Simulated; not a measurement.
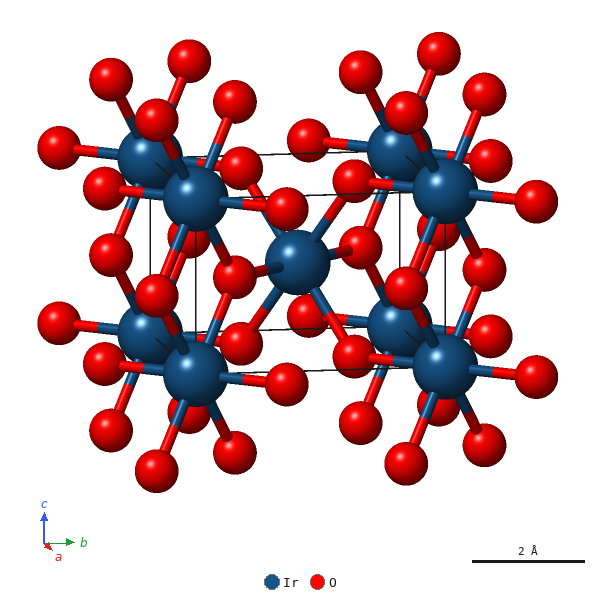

The starting point is crystalline IrO2 (built on the IrO2-type type). A ball-and-stick model of the cell of the calculation, seen slightly off an axis.

The calculation used DFT PBE, spin-orbit coupling, plane waves, PAW. Settings: plane-wave cutoff 420 eV; k-point mesh 6 × 6 × 10; occupations gaussian; smearing width 0.05 eV; spin-orbit.

Now this is done to it. The cell is strained by +1.5 % along [1 1 0], −1.5 % along [1 −1 0], none along the third axis (volume 0.0 %), the atoms keeping their fractional coordinates. No relaxation follows.

The input:
```yaml
crystal:
  lattice:
    - [4.540303224, 0.0681045484, 0.0]
    - [0.0681045484, 4.540303224, 0.0]
    - [0.0, 0.0, 3.1821409618]
  atoms:
    - { symbol: Ir, position: [0.0, 0.0, 0.0], spin: 0.05, spin_axis: [0.0, 0.0, 1.0] }
    - { symbol: Ir, position: [0.5, 0.5, 0.5], spin: 0.05, spin_axis: [0.0, 0.0, 1.0] }
    - { symbol: O, position: [0.3081348955, 0.3081348955, 0.0] }
    - { symbol: O, position: [0.1918651045, 0.8081348955, 0.5] }
    - { symbol: O, position: [0.6918651045, 0.6918651045, 0.0] }
    - { symbol: O, position: [0.8081348955, 0.1918651045, 0.5] }
basis:
  ecutwfc: 420
  ecutrho_ratio: 4
kpoints:
  mp_grid: { grid: [6, 6, 10] }
hamiltonian:
  xc: pbe
scf:
  occupations: { method: gaussian, width: 0.05 }
output:
  forces: true
  stress: true
  eigenvalues: true
  populations: true
magnetization:
  noncollinear: true
  spin_orbit: true
```

Run as
```bash
dft run input.yaml --threads 4 --pin off --max-ram 7168MiB --backend cpu --events-out ev --progress --plain --runs-dir out
```

What does the calculation give for the changed structure?

Answer. The energy rises by 6.4 meV per atom. Pressure: 0.0 GPa before, 0.3 GPa after. The principal stresses (compression positive) are 6.7 GPa along [1 −1 0], 0.2 GPa along c, −5.8 GPa along [1 1 0]. The largest forces, 0.11 eV/Å, act on O4 and O6; on O4 it points along [−1 1 0]. It is metallic before and after. Near-neighbour distances before and after: Ir–O 1.979 → 1.949 to 2.008 Å, Ir–O 2.012 → 2.001 to 2.024 Å. The space group (tolerance 0.01 Å) goes from P4_2/mnm (No. 136) to Cmmm (No. 65).

Drawn alike, the variant:

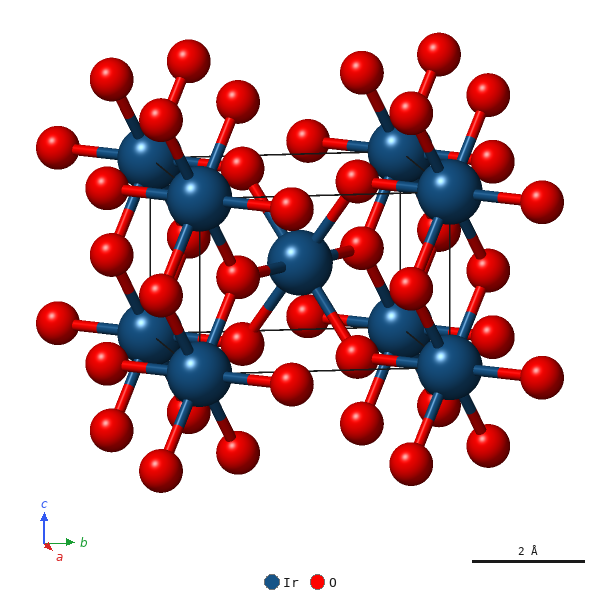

Wall-clock times with 6 atoms in the input: PBE single point with spin-orbit coupling, 43 s; PBE fixed-volume relaxation with spin-orbit coupling, 65 s. They ran on 4 threads of Arm Neoverse V2. This isn't a like-for-like benchmark. The hosts were shared with other jobs. The program was a development build.
